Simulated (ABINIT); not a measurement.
## Run report: MgB₂, band-structure run (part 1 of 4)

System: MgB₂ (P6/mmm, 3 atoms in the cell).
Method: Kohn-Sham DFT of a periodic cell, SOGGA, JTH PAW PBE v2.0, no spin polarisation (ABINIT 10.8.3).

The structure derives from an entry of the Crystallography Open Database.

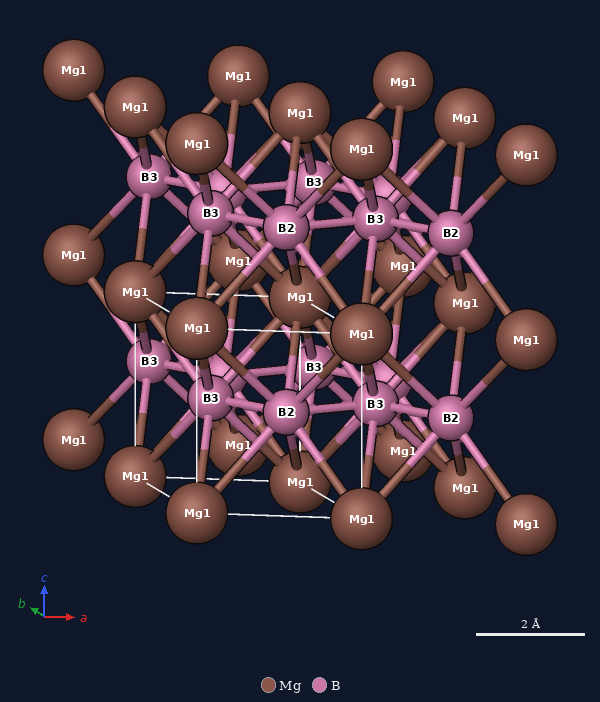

The structure as given in the input (ball-and-stick view of the cell of the calculation, repeated 2 × 2 × 2, seen slightly off an axis; atoms are numbered from 1 in the order of the input).

**Summary**

| quantity | value |
| --- | --- |
| outcome | converged |
| space group (tolerance 0.01 Å) | P6/mmm (191) |
| electrons treated | 16 |
| free energy | −1880.3819 eV |
| Fermi energy | 7.000 eV |
| gap on the k-point mesh | none (metallic) |
| pressure | −4.01 GPa |
| largest force (length of the vector) | under 0.001 eV/Å |
| hardware | 1 thread of INTEL XEON PLATINUM @ 2.30GHz (Emerald Rapids), 24 GiB of memory available, shared host |
| wall time | 19 s |
| peak memory | 0.11 GiB |

**Input**
```
# Datasets: ground state, then fixed potential
ndtset 2

# Pseudopotentials
pp_dirpath "./"
pseudos "Mg.GGA_PBE-JTH.xml, B.GGA_PBE-JTH.xml"

# Structure
acell 3*1.0 Angstrom
rprim
     3.0850000000     0.0000000000     0.0000000000
    -1.5425000000     2.6716883707     0.0000000000
     0.0000000000     0.0000000000     3.5230000000
ntypat 2
znucl 12 5
natom 3
typat 1 2 2
xred
     0.0000000000     0.0000000000     0.0000000000
     0.6666666667     0.3333333333     0.5000000000
     0.3333333333     0.6666666667     0.5000000000

# Plane-wave basis
ecut 15.0
pawecutdg 30.0

# Exchange and correlation
ixc -150130

# Bands and occupations
occopt 3
tsmear 0.00183747

# SCF cycle
nstep 100

# Output
iomode 3
prtwf 0
prteig 0
prtebands 0
prtden1 1
prtvha1 1
prtvclmb1 1
prtpot1 1

# Dataset 1
kptopt1 1
ngkpt1 10 10 8
nshiftk1 1
shiftk1 0.0 0.0 0.0
nband1 12
tolvrs1 1.0e-9

# Dataset 2: bands along G-M-K-G-A-L-H-A
iscf2 -2
getden2 1
nband2 16
nbdbuf2 2
tolwfr2 1.0e-12
kptopt2 -7
ndivsm2 5
prteig2 1
kptbounds2
     0.0000000000     0.0000000000     0.0000000000
     0.5000000000     0.0000000000     0.0000000000
     0.3333333333     0.3333333333     0.0000000000
     0.0000000000     0.0000000000     0.0000000000
     0.0000000000     0.0000000000     0.5000000000
     0.5000000000     0.0000000000     0.5000000000
     0.3333333333     0.3333333333     0.5000000000
     0.0000000000     0.0000000000     0.5000000000
```

Launched with:
```bash
abinit run.abi > log 2>&1
```

**The program's output**
```
.Version 10.8.3 of ABINIT
 DATASET    1 : space group P6/m m m (#191); Bravais hP (primitive hexag.)
================================================================================
 Values of the parameters that define the memory need for DATASET  1.
     intxc =       0    ionmov =       0      iscf =      17    lmnmax =       8
     lnmax =       4     mgfft =      24  mpssoang =       2    mqgrid =    3001
     natom =       3  nloc_mem =       2    nspden =       1   nspinor =       1
    nsppol =       1      nsym =      24    n1xccc =       1    ntypat =       2
    occopt =       3   xclevel =       2
       mpw =         553          nfft =       13824          nkpt =          70
 PAW method is used; the additional fine FFT grid is defined by:
   mgfftf=        36    nfftf =     32400
================================================================================
================================================================================

 DATASET    2 : space group P6/m m m (#191); Bravais hP (primitive hexag.)
================================================================================
 Values of the parameters that define the memory need for DATASET  2.
     intxc =       0    ionmov =       0      iscf =      -2    lmnmax =       8
     lnmax =       4     mgfft =      24  mpssoang =       2    mqgrid =    3001
     natom =       3  nloc_mem =       2    nspden =       1   nspinor =       1
    nsppol =       1      nsym =      24    n1xccc =       1    ntypat =       2
    occopt =       3   xclevel =       2
       mpw =         557          nfft =       13824          nkpt =          56
 PAW method is used; the additional fine FFT grid is defined by:
   mgfftf=        36    nfftf =     32400
================================================================================
================================================================================

--------------------------------------------------------------------------------
------------- Echo of variables that govern the present computation ------------
--------------------------------------------------------------------------------
 -outvars: echo values of preprocessed input variables --------
            acell      1.8897261259E+00  1.8897261259E+00  1.8897261259E+00 Bohr
              amu      2.43050000E+01  1.08110000E+01
             ecut      1.50000000E+01 Hartree
           getden1          0
           getden2          1
             iscf1         17
             iscf2         -2
                       outvar_i_n : Printing only first  50 k-points.
              ixc     -150130
           jdtset        1    2
                       outvar_i_n : Printing only first  50 k-points.
           kptopt1          1
           kptopt2         -7
         kptrlatt       10    0    0      0   10    0      0    0    8
          kptrlen1     5.32600411E+01
          kptrlen2     3.00000000E+01
            natom           3
            nband1         12
            nband2         16
           nbdbuf1          0
           nbdbuf2          2
           ndtset           2
           ndivsm1          0
           ndivsm2          5
            ngfft          24      24      24
          ngfftdg          30      30      36
             nkpt1         70
             nkpt2         56
            nstep         100
             nsym          24
           ntypat           2
                       prtocc : prtvol=0, do not print more k-points.
           occopt           3
        pawecutdg      3.00000000E+01 Hartree
         pawxcdev           0
        prtebands           0
           prteig1          0
           prteig2          1
           prtpot1          1
           prtpot2          0
         prtvclmb1          1
         prtvclmb2          0
           prtvha1          1
           prtvha2          0
            prtwf           0
            rprim      3.0850000000E+00  0.0000000000E+00  0.0000000000E+00
                      -1.5425000000E+00  2.6716883707E+00  0.0000000000E+00
                       0.0000000000E+00  0.0000000000E+00  3.5230000000E+00
           shiftk1     0.00000000E+00  0.00000000E+00  0.00000000E+00
           shiftk2     5.00000000E-01  5.00000000E-01  5.00000000E-01
          spgroup         191
           tolvrs1     1.00000000E-09
           tolvrs2     0.00000000E+00
           tolwfr1     0.00000000E+00
           tolwfr2     1.00000000E-12
           tsmear      1.83747000E-03 Hartree
            typat      1  2  2
           useylm           1
                       outvars : Printing only first  50 k-points.
           xangst      0.0000000000E+00  0.0000000000E+00  0.0000000000E+00
                       1.5425000000E+00  8.9056279023E-01  1.7615000000E+00
                      -7.9179547778E-18  1.7811255805E+00  1.7615000000E+00
            xcart      0.0000000000E+00  0.0000000000E+00  0.0000000000E+00
                       2.9149025492E+00  1.6829197715E+00  3.3287525708E+00
                      -1.4962766007E-17  3.3658395429E+00  3.3287525708E+00
             xred      0.0000000000E+00  0.0000000000E+00  0.0000000000E+00
                       6.6666666667E-01  3.3333333333E-01  5.0000000000E-01
                       3.3333333333E-01  6.6666666667E-01  5.0000000000E-01
            znucl       12.00000    5.00000

================================================================================

 chkinp: Checking input parameters for consistency, jdtset=   1.

 chkinp: Checking input parameters for consistency, jdtset=   2.

================================================================================
== DATASET  1 ==================================================================

--- !DatasetInfo
iteration_state: {dtset: 1, }
dimensions: {natom: 3, nkpt: 70, mband: 12, nsppol: 1, nspinor: 1, nspden: 1, mpw: 553, }
cutoff_energies: {ecut:  15.0, pawecutdg:  30.0, }
electrons: {nelect:   1.60000000E+01, charge:   0.00000000E+00, occopt:   3.00000000E+00, tsmear:   1.83747000E-03, }
meta: {optdriver: 0, ionmov: 0, optcell: 0, iscf: 17, paral_kgb: 0, }
...

 Real(R)+Recip(G) space primitive vectors, cartesian coordinates (Bohr,Bohr^-1):
 R(1)=  5.8298051  0.0000000  0.0000000  G(1)=  0.1715323  0.0990342  0.0000000
 R(2)= -2.9149025  5.0487593  0.0000000  G(2)=  0.0000000  0.1980685  0.0000000
 R(3)=  0.0000000  0.0000000  6.6575051  G(3)=  0.0000000  0.0000000  0.1502064
 Unit cell volume ucvol=  1.9595223E+02 bohr^3
 Angles (23,13,12)=  9.00000000E+01  9.00000000E+01  1.20000000E+02 degrees

 Coarse grid specifications (used for wave-functions):

 getcut: wavevector=  0.0000  0.0000  0.0000  ngfft=  24  24  24
         ecut(hartree)=     15.000   => boxcut(ratio)=   2.06771

 Fine grid specifications (used for densities):

 getcut: wavevector=  0.0000  0.0000  0.0000  ngfft=  30  30  36
         ecut(hartree)=     30.000   => boxcut(ratio)=   2.08864

--- Pseudopotential description ------------------------------------------------
- pspini: atom type   1  psp file is ./Mg.GGA_PBE-JTH.xml
 Pseudopotential format is: paw10
 basis_size (lnmax)=  4 (lmn_size=  8), orbitals=   0   0   1   1
 Spheres core radius: rc_sph= 1.90157919
 Shapefunction is SIN type: shapef(r)=[sin(pi*r/rshp)/(pi*r/rshp)]**2
 Radius for shape functions =  1.70710089
 Compensation charge density is not taken into account in XC energy/potential

- pspini: atom type   2  psp file is ./B.GGA_PBE-JTH.xml
 Pseudopotential format is: paw10
 basis_size (lnmax)=  4 (lmn_size=  8), orbitals=   0   0   1   1
 Spheres core radius: rc_sph= 1.70616958
 Shapefunction is SIN type: shapef(r)=[sin(pi*r/rshp)/(pi*r/rshp)]**2
 Radius for shape functions =  1.40269776
 Compensation charge density is not taken into account in XC energy/potential

   3.19844030E+02                                ecore*ucvol(ha*bohr**3)
--------------------------------------------------------------------------------

================================================================================

--- !BeginCycle
iteration_state: {dtset: 1, }
solver: {iscf: 17, nstep: 100, nline: 4, wfoptalg: 10, }
tolerances: {tolvrs: 1.00E-09, }
...

     iter   Etot(hartree)      deltaE(h)  residm     nres2
 ETOT  1  -67.769404587731    -6.777E+01 8.133E+00 4.223E+00
 ETOT  2  -69.119480468322    -1.350E+00 2.167E-02 1.116E+00
 ETOT  3  -69.103424999004     1.606E-02 1.520E-02 1.079E-01
 ETOT  4  -69.102756714649     6.683E-04 1.706E-03 1.004E-02
 ETOT  5  -69.102782570720    -2.586E-05 2.600E-03 1.641E-03
 ETOT  6  -69.102760657848     2.191E-05 7.383E-04 4.533E-05
 ETOT  7  -69.102760735200    -7.735E-08 2.940E-04 6.803E-06
 ETOT  8  -69.102760738578    -3.379E-09 8.655E-05 4.849E-07
 ETOT  9  -69.102760735614     2.964E-09 9.877E-05 1.675E-08
 ETOT 10  -69.102760735452     1.622E-10 1.247E-04 3.232E-10

 At SCF step   10       nres2   =  3.23E-10 < tolvrs=  1.00E-09 =>converged.

 Cartesian components of stress tensor (hartree/bohr^3)
  sigma(1 1)=  1.29848185E-04  sigma(3 2)=  0.00000000E+00
  sigma(2 2)=  1.29848185E-04  sigma(3 1)=  0.00000000E+00
  sigma(3 3)=  1.49016214E-04  sigma(2 1)=  0.00000000E+00

--- !ResultsGS
iteration_state: {dtset: 1, }
comment   : Summary of ground state results
lattice_vectors:
- [  5.8298051,   0.0000000,   0.0000000, ]
- [ -2.9149025,   5.0487593,   0.0000000, ]
- [  0.0000000,   0.0000000,   6.6575051, ]
lattice_lengths: [   5.82981,    5.82981,    6.65751, ]
lattice_angles: [ 90.000,  90.000, 120.000, ] # degrees, (23, 13, 12)
lattice_volume:   1.9595223E+02
convergence: {deltae:  1.622E-10, res2:  3.232E-10, residm:  1.247E-04, diffor: null, }
etotal    :  -6.91027607E+01
entropy   :   0.00000000E+00
fermie    :   2.57257642E-01
cartesian_stress_tensor: # hartree/bohr^3
- [  1.29848185E-04,   0.00000000E+00,   0.00000000E+00, ]
- [  0.00000000E+00,   1.29848185E-04,   0.00000000E+00, ]
- [  0.00000000E+00,   0.00000000E+00,   1.49016214E-04, ]
pressure_GPa:  -4.0082E+00
xred      :
- [  0.0000E+00,   0.0000E+00,   0.0000E+00, Mg]
- [  6.6667E-01,   3.3333E-01,   5.0000E-01,  B]
- [  3.3333E-01,   6.6667E-01,   5.0000E-01,  B]
cartesian_forces: # hartree/bohr
- [ -2.11693022E-29,  -4.77773091E-29,  -0.00000000E+00, ]
- [  7.69792808E-30,   2.88886055E-29,  -0.00000000E+00, ]
- [  1.34713741E-29,   1.88887036E-29,  -0.00000000E+00, ]
force_length_stats: {min:   2.32004536E-29, max:   5.22571586E-29, mean:   3.51180871E-29, }
...

 Integrated electronic density in atomic spheres:
 ------------------------------------------------
 Atom  Sphere_radius  Integrated_density
    1        1.90158          8.26939485
    2        1.70617          1.81671570
    3        1.70617          1.81671570

================================================================================

 ----iterations are completed or convergence reached----

 Mean square residual over all n,k,spin=   31.769E-08; max=  12.468E-05
 reduced coordinates (array xred) for    3 atoms
       0.000000000000      0.000000000000      0.000000000000
       0.666666666667      0.333333333333      0.500000000000
       0.333333333333      0.666666666667      0.500000000000
 rms dE/dt=  1.5505E-28; max dE/dt=  0.0000E+00; dE/dt below (all hartree)
    1       0.000000000000      0.000000000000      0.000000000000
    2      -0.000000000000     -0.000000000000      0.000000000000
    3      -0.000000000000     -0.000000000000      0.000000000000

 cartesian coordinates (angstrom) at end:
    1      0.00000000000000     0.00000000000000     0.00000000000000
    2      1.54250000000000     0.89056279023333     1.76150000000000
    3     -0.00000000000000     1.78112558046667     1.76150000000000

 cartesian forces (hartree/bohr) at end:
    1     -0.00000000000000    -0.00000000000000    -0.00000000000000
    2      0.00000000000000     0.00000000000000    -0.00000000000000
    3      0.00000000000000     0.00000000000000    -0.00000000000000
 frms,max,avg= 2.1506798E-29 4.7777309E-29   0.000E+00  0.000E+00  0.000E+00 h/b

 cartesian forces (eV/Angstrom) at end:
    1     -0.00000000000000    -0.00000000000000    -0.00000000000000
    2      0.00000000000000     0.00000000000000    -0.00000000000000
    3      0.00000000000000     0.00000000000000    -0.00000000000000
 frms,max,avg= 1.1059240E-27 2.4568080E-27   0.000E+00  0.000E+00  0.000E+00 e/A
 length scales=  1.889726125908  1.889726125908  1.889726125908 bohr
              =  1.000000000000  1.000000000000  1.000000000000 angstroms
 Fermi (or HOMO) energy (hartree) =   0.25726   Average Vxc (hartree)=  -0.39917
 Eigenvalues (hartree) for nkpt=  70  k points:
 kpt#   1, nband= 12, wtk=  0.00125, kpt=  0.0000  0.0000  0.0000 (reduced coord)
  -2.48352   -1.26723   -1.26723   -1.26683   -0.20113    0.14736    0.27059    0.27059
   0.31274    0.48554    0.48554    0.55302
      occupation numbers for kpt#   1
   2.00000    2.00000    2.00000    2.00000    2.00000    2.00000    0.00141    0.00141
   0.00000    0.00000    0.00000    0.00000
 prteigrs : prtvol=0 or 1, do not print more k-points.
```
